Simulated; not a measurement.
Consider SrGa$_{2}$.

Space group P6/mmm; the calculation finds a residual pressure of about −3 GPa at this fixed cell. The cell comes from a database of computed structures, not from a measurement.

```xyz
3
Lattice="4.3079 0.0000 0.0000 -2.1539 3.7307 0.0000 0.0000 0.0000 4.8005" Properties=species:S:1:pos:R:3 pbc="T T T"
Sr    0.0000    0.0000    0.0000
Ga    0.0000    2.4872    2.4003
Ga    2.1540    1.2436    2.4003
```

Theory: DFT LDA, scalar-relativistic, plane waves, PAW.

Q: Which states lie at the band edges, or at the Fermi level if it is a metal?

A: The calculation finds no gap at the Fermi level.
The states at the Fermi level: Ga 4p (over 95 %) by Löwdin projection on a minimal orbital set; in space Ga about 75 % and Sr about 25 %. The two measures disagree here: the projection uses a minimal set of atomic orbitals, while the spatial cells share out diffuse density by volume.

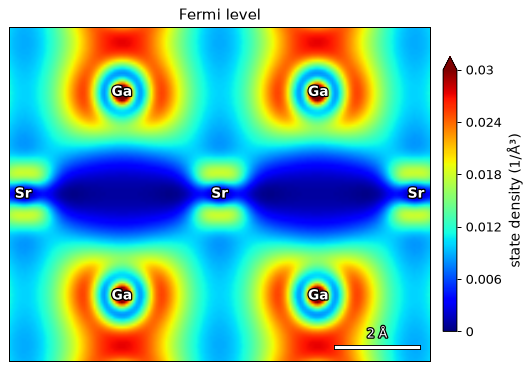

Computed densities of these states (window −0.25 to +0.25 eV about the Fermi level) on the (110) plane of the conventional cell.

In a PAW calculation such maps are meaningful between the atoms, not at the nuclei.

Of two timed runs behind this (inputs of 3 atoms), the shorter needed 6.8 s of wall time and the longer 21 s, on one thread of Arm Neoverse V1. Launch command: `dft run input.yaml --threads 1 --pin off --max-ram 2560MiB --backend cpu --events-out ev --progress --plain --runs-dir out`. The hosts were shared, and the program was a development build.
